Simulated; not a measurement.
System: CdBr2, space group R-3m (No. 166), 3 atoms in the primitive cell. The cell is scaled at fixed shape and fractional positions. At 28.03 Å³/atom, a = 3.950 Å, c = 18.670 Å (hexagonal axes). Computed with an electronic-structure code: PBE, built-in PAW, no spin polarisation, no spin-orbit coupling, 8×8×8 k mesh, 420 eV cutoff, Fermi-Dirac smearing of 0.05 eV.

At 3.4 GPa the direct gaps are 3.06 eV (Γ), 3.47 eV (F), 4.25 eV (Z) and 4.55 eV (L).

Question: How does each gap move from 0.7 GPa to 7.2 GPa?

Answer: Γ rises by 0.40 eV, F rises by 0.17 eV, Z rises by 0.58 eV and L rises by 0.47 eV. Straight lines through the points have slopes of +61 at Γ, +25 at F, +89 at Z and +71 at L (meV per GPa).

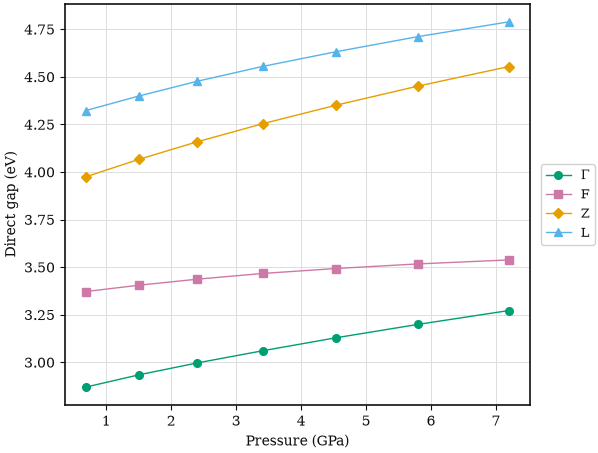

Direct gap at each named k point. In reduced coordinates of the cell that was run, F is (0.5, 0.5, 0), Z is (0.5, 0.5, 0.5) and L is (0.5, 0, 0).

| pressure | Γ (eV) | F (eV) | Z (eV) | L (eV) | volume (Å³/atom) |
| --- | --- | --- | --- | --- | --- |
| 0.7 GPa | 2.87 | 3.37 | 3.97 | 4.32 | 29.71 |
| 1.5 GPa | 2.93 | 3.40 | 4.07 | 4.40 | 29.15 |
| 2.4 GPa | 3.00 | 3.44 | 4.16 | 4.48 | 28.59 |
| 3.4 GPa | 3.06 | 3.47 | 4.25 | 4.55 | 28.03 |
| 4.5 GPa | 3.13 | 3.49 | 4.35 | 4.63 | 27.47 |
| 5.8 GPa | 3.20 | 3.52 | 4.45 | 4.71 | 26.91 |
| 7.2 GPa | 3.27 | 3.54 | 4.55 | 4.79 | 26.35 |

The smallest gap over all k points computed is 2.70, 2.76, 2.82, 2.88, 2.95, 3.02 and 3.09 eV in turn; it lies up to 0.18 eV under the lowest value plotted. The cell's inner coordinates are idealised or old. Spin-orbit coupling is left out, which matters for Br. LDA, GGA and most meta-GGA functionals understate gaps.

Time and hardware: 7 timed runs behind this (PBE single point; inputs of 3 atoms) took 3.1 to 4.5 s of wall time each (median 3.2 s), on 2 threads of Arm Neoverse V1. Launch command: `dft run input.yaml --threads 2 --pin off --max-ram 5120MiB --backend cpu --events-out ev --progress --plain --runs-dir out`. The hosts were shared, so the times are rough. The program was a development build.
